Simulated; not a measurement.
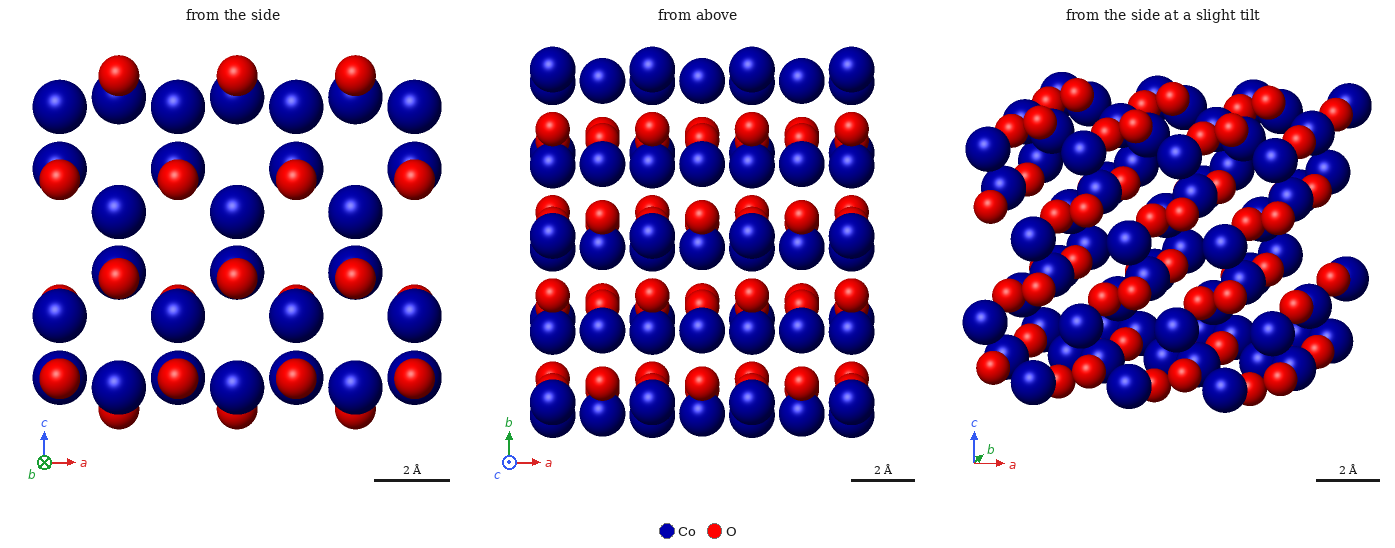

A spheres-only picture of a periodic slab, seen from the side, from above and from the side at a slight tilt. The surface normal points up in side views; the vacuum is left out. 3×2 cells are drawn in the plane, with atoms at the edges repeated.

The cell holds 8 Co, 8 O. The slab was cut from bulk CoO (P6_3mc).

Which atoms form the outer planes?

Answer. The top face ends in O, the bottom face in O. The two faces are alike.

What is its extent along the surface normal?

Answer. About 9 Å from the lowest to the highest atom.

Along which plane was the crystal cut?

Answer. (1 0 0).

Results below were computed with an electronic-structure code, DFT PBE, scalar-relativistic, plane waves, PAW; the settings were a 420 eV plane-wave basis, 11×7×1 k-points, Gaussian smearing of 0.05 eV, collinear spins.

How much energy takes an electron from the Fermi level to the vacuum on each side?

Answer. 4.89 eV on both faces.

It goes back to a structure based on an entry of the Materials Project, from which, or from its relaxed cell, a slab was cut. The atoms were relaxed in a fixed cell with DFT PBE, scalar-relativistic, plane waves, PAW.

The PBE relaxation behind this (16 atoms in its input) took 35 min of wall time on 2 threads of Intel Xeon at 2.7 GHz, with a peak memory of 2 GiB. Launch command: `dft run input.yaml --threads 2 --pin off --max-ram 5120MiB --backend cpu --events-out ev --progress --plain --runs-dir out`. The host was shared, and the program was a development build.
